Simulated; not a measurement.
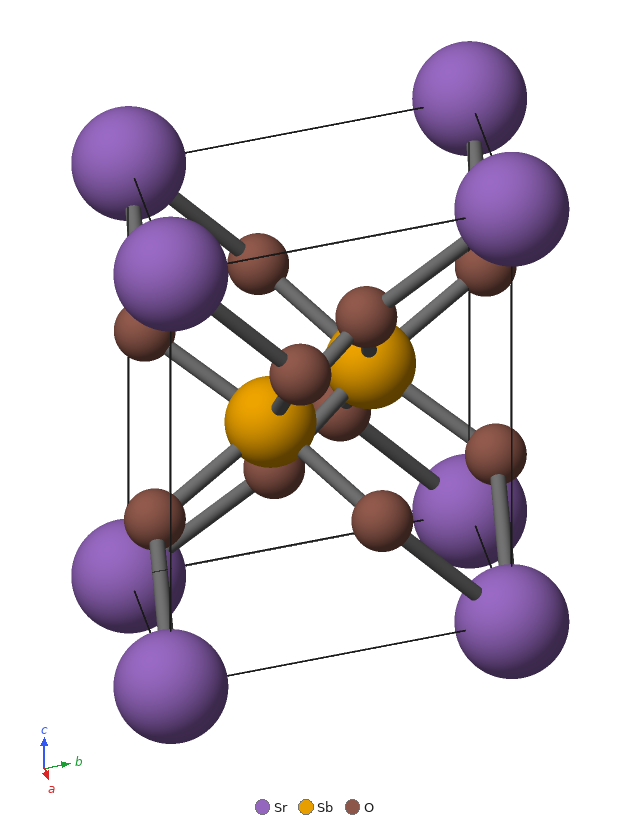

Structure drawing (ball-and-stick), viewed from a general direction. The conventional unit cell is drawn as a box. Cell: a = 5.319 Å, b = 5.319 Å, c = 5.413 Å, α = 90.00°, β = 90.00°, γ = 120.00°.

What structure is drawn here?

- The formula is SrSb2O6.
- The symmetry is that of P-31m (No. 162), on a primitive hexagonal lattice.
- With Z = 1, the cell contains 1 Sr, 2 Sb, 6 O.
- About every Sr there are six O in a distorted octahedral arrangement at about 2.6 Å. Each Sb has six O in a distorted octahedral arrangement at about 2.0 Å. The coordination shell of O holds two Sb and one Sr (about 2.0 Å to Sb, 2.6 Å to Sr).
- With all bonds counted the structure is a three-dimensional framework. Leaving out the bonds to Sr, what remains is SbO3 layers parallel to (001).

Where the cell comes from: a measured structure from the Crystallography Open Database, scaled to 102.7 % of the listed volume. No relaxation was applied. It went into a calculation with the program.

At this level of theory the cell isn't at rest (force components up to 1.0 eV/Å), so its distances can differ from those at equilibrium, the more so the softer the solid.

Time and hardware: the run behind this (9 atoms in its input) took 69 s (wall time) on one thread (processor not recorded). The program was a development build.
